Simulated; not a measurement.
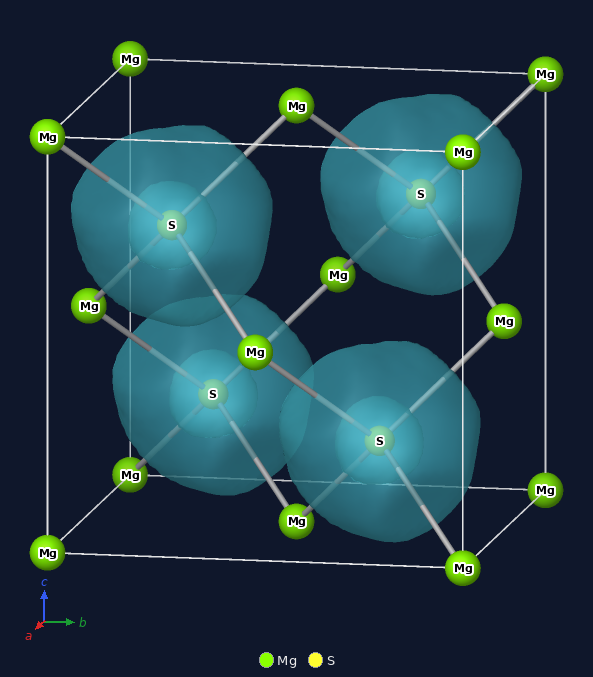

MgS. Isosurface of the electron localisation function at 0.75 (cyan), seen slightly off an axis. Core shells and regions of very low density are left out. Sticks mark near contacts.

Space group F-43m; a structure from a database of computed crystals, not necessarily the ambient phase; started from the database structure prototype, which need not be the ambient phase.

Method: DFT, r2SCAN, plane waves, PAW.

Question: Where are the electrons localised?

Answer: The surface consists of four regions wrapped around S (the valence shell of each), counted in one cell of 8 atoms. Any copies at cell faces, edges or corners count once. Along the contacts the grid gives the following. Mg–S (2.45 Å): the ELF peaks at about 0.90 in the valence shell of S, 0.9 Å from its nucleus, and falls to about 0.05 next to Mg; a largely ionic contact.

Question: Does the calculation make it a metal, or give it a gap?

Answer: It is gapped, with a Kohn–Sham gap of 4.1 eV on the k-point mesh, an upper bound to the gap of this method.

Timing: the r2SCAN single point behind this (2 atoms in its input) took 2.2 s of wall time on 2 threads of Arm Neoverse V2, with a peak memory of 0.4 GiB. Launch command: `dft run input.yaml --threads 2 --pin off --max-ram 2211MiB --backend cpu --events-out ev --progress --plain --runs-dir out`. The host was shared with other jobs. The program was a development build.
